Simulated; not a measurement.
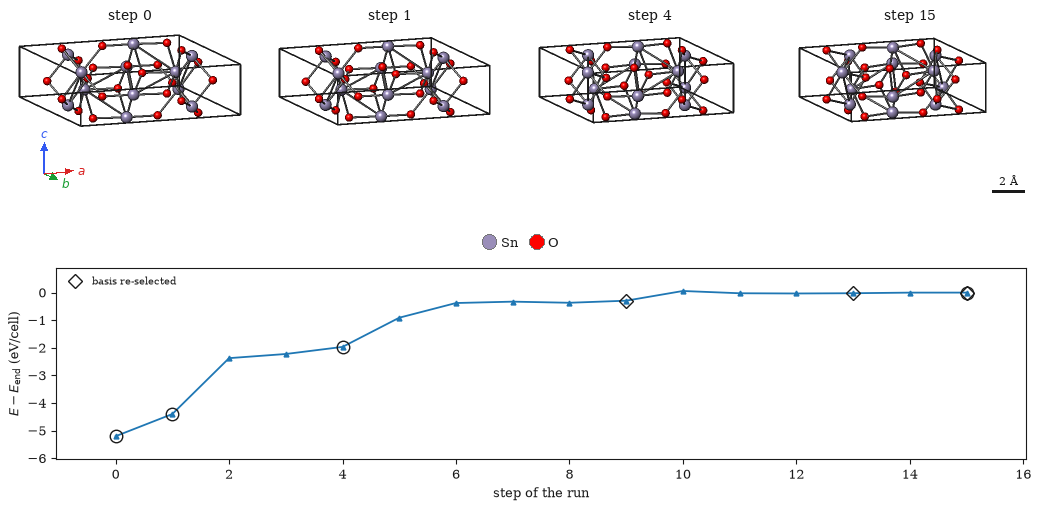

Frames of a relaxation of solid SnO2 (set up in I4/m), marked on the history of the run. Style: ball-and-stick. Shown: the conventional cell (2 times the calculation's cell), from a free direction. Lengths and directions refer to the drawn axes.

The run lets cell and atoms move.

These are results of Kohn-Sham DFT of a periodic cell, PBEsol, built-in PAW, not measurements.

Input file:
```yaml
crystal:
  lattice:
    - [-5.37331, 5.37331, 1.616233]
    - [5.37331, -5.37331, 1.616233]
    - [5.37331, 5.37331, -1.616233]
  atoms:
    - { symbol: Sn, position: [0.3510765, 0.8310675, 0.182144] }
    - { symbol: Sn, position: [0.8310675, 0.6489235, 0.479991] }
    - { symbol: Sn, position: [0.1689325, 0.3510765, 0.520009] }
    - { symbol: Sn, position: [0.6489235, 0.1689325, 0.817856] }
    - { symbol: O, position: [0.2056015, 0.1549285, 0.36053] }
    - { symbol: O, position: [0.8450715, 0.2056015, 0.050673] }
    - { symbol: O, position: [0.7943985, 0.8450715, 0.63947] }
    - { symbol: O, position: [0.1549285, 0.7943985, 0.949327] }
    - { symbol: O, position: [0.1610445, 0.5429605, 0.704005] }
    - { symbol: O, position: [0.5429605, 0.8389555, 0.381916] }
    - { symbol: O, position: [0.4570395, 0.1610445, 0.618084] }
    - { symbol: O, position: [0.8389555, 0.4570395, 0.295995] }
hamiltonian:
  xc: pbesol
  pseudopotentials: { kind: paw }
kpoints:
  mp_grid: { grid: [7, 7, 7] }
scf:
  occupations: { method: fermi_dirac, width: 0.05 }
output:
  forces: true
  stress: true
  eigenvalues: true
relax:
  f_tol: 0.01
  max_steps: 40
  cell: { stress_tol: 0.05, p_target: 30.0 }
```

Command:
```bash
dft run input.yaml --threads 4 --pin off --max-ram 11264MiB --backend cpu --events-out ev --progress --plain --runs-dir out
```

Q: What happens along the run?

A: The largest moves relative to the cell, 0.62 Å, are those of Sn atoms. Largest moves by element: Sn 0.62 Å, O 0.58 Å. Cell: a = b 10.747 → 9.066 Å (−15.6 %), c 3.232 → 3.133 Å (−3.1 %). Volume −31.0 %. Some distances before and after: Sn–Sn 3.220 → 3.048 Å, O–Sn 2.144 → 2.276 Å, O–Sn 2.064 → 1.935 Å, O–Sn 2.112 → 2.016 Å. Among the angles between lasting bonds that change: Sn–O–Sn 98.5° → 89.9°, Sn–O–Sn 130.0° → 127.9°, Sn–O–Sn 99.8° → 102.0°. The space group stays I4/m (No. 87). After 12 accepted moves (15 points after the start) the energy has risen by 5.201 eV per cell of the calculation. With the target pressure of 30 GPa, the enthalpy E + pV changes by −5.639 eV per cell of the calculation. The largest force component goes from 0.42 to 0.00039 eV/Å. The pressure goes from −4.62 to 29.99 GPa. At 3 points the geometry stayed and the basis and grid were re-selected for the new cell (energy shift of 75.4 meV per cell of the calculation at most each time). Energy changes below include the shifts from bases selected anew. From step 0 to 1: O atoms move most (0.05 Å), volume −13.4 %, energy +0.804 eV per cell of the calculation. From step 1 to 4: Sn and O atoms move most (0.40 Å), volume −13.1 %, energy +2.431 eV per cell of the calculation. From step 4 to 15: Sn atoms move most (0.24 Å), volume −8.3 %, energy +1.967 eV per cell of the calculation.

```json
{"step": "0", "E − E(0), meV/atom": "0.00", "largest force component, eV/Å": "0.4244", "pressure, GPa": "-4.62", "volume, Å³/atom": "15.555", "note": ""}
{"step": "1", "E − E(0), meV/atom": "66.99", "largest force component, eV/Å": "0.6101", "pressure, GPa": "19.24", "volume, Å³/atom": "13.464", "note": ""}
{"step": "2", "E − E(0), meV/atom": "235.63", "largest force component, eV/Å": "0.5942", "pressure, GPa": "34.54", "volume, Å³/atom": "12.192", "note": ""}
{"step": "3", "E − E(0), meV/atom": "248.17", "largest force component, eV/Å": "0.9876", "pressure, GPa": "30.72", "volume, Å³/atom": "11.939", "note": ""}
{"step": "4", "E − E(0), meV/atom": "269.55", "largest force component, eV/Å": "0.5273", "pressure, GPa": "24.58", "volume, Å³/atom": "11.699", "note": ""}
{"step": "5", "E − E(0), meV/atom": "357.68", "largest force component, eV/Å": "0.2903", "pressure, GPa": "26.06", "volume, Å³/atom": "11.134", "note": ""}
{"step": "6", "E − E(0), meV/atom": "401.99", "largest force component, eV/Å": "0.1242", "pressure, GPa": "30.65", "volume, Å³/atom": "10.869", "note": ""}
{"step": "7", "E − E(0), meV/atom": "406.15", "largest force component, eV/Å": "0.0579", "pressure, GPa": "29.83", "volume, Å³/atom": "10.845", "note": ""}
{"step": "8", "E − E(0), meV/atom": "402.75", "largest force component, eV/Å": "0.0076", "pressure, GPa": "29.99", "volume, Å³/atom": "10.863", "note": ""}
{"step": "9", "E − E(0), meV/atom": "409.04", "largest force component, eV/Å": "0.0086", "pressure, GPa": "29.12", "volume, Å³/atom": "10.863", "note": "same geometry, new basis"}
{"step": "10", "E − E(0), meV/atom": "438.31", "largest force component, eV/Å": "0.0512", "pressure, GPa": "30.40", "volume, Å³/atom": "10.699", "note": ""}
{"step": "11", "E − E(0), meV/atom": "431.46", "largest force component, eV/Å": "0.0103", "pressure, GPa": "30.00", "volume, Å³/atom": "10.737", "note": ""}
{"step": "12", "E − E(0), meV/atom": "430.78", "largest force component, eV/Å": "0.0038", "pressure, GPa": "30.02", "volume, Å³/atom": "10.740", "note": ""}
{"step": "13", "E − E(0), meV/atom": "431.56", "largest force component, eV/Å": "0.0042", "pressure, GPa": "29.94", "volume, Å³/atom": "10.740", "note": "same geometry, new basis"}
{"step": "14", "E − E(0), meV/atom": "433.38", "largest force component, eV/Å": "0.0003", "pressure, GPa": "29.99", "volume, Å³/atom": "10.730", "note": ""}
{"step": "15", "E − E(0), meV/atom": "433.45", "largest force component, eV/Å": "0.0004", "pressure, GPa": "29.99", "volume, Å³/atom": "10.730", "note": "same geometry, new basis"}
```

A run of the PBEsol cell relaxation behind this (12 atoms in its input) took 2.3 min of wall time on 4 threads of AMD EPYC 7R43 (Zen 3), with a peak memory of 0.96 GiB. The host was shared, and the program was a development build.
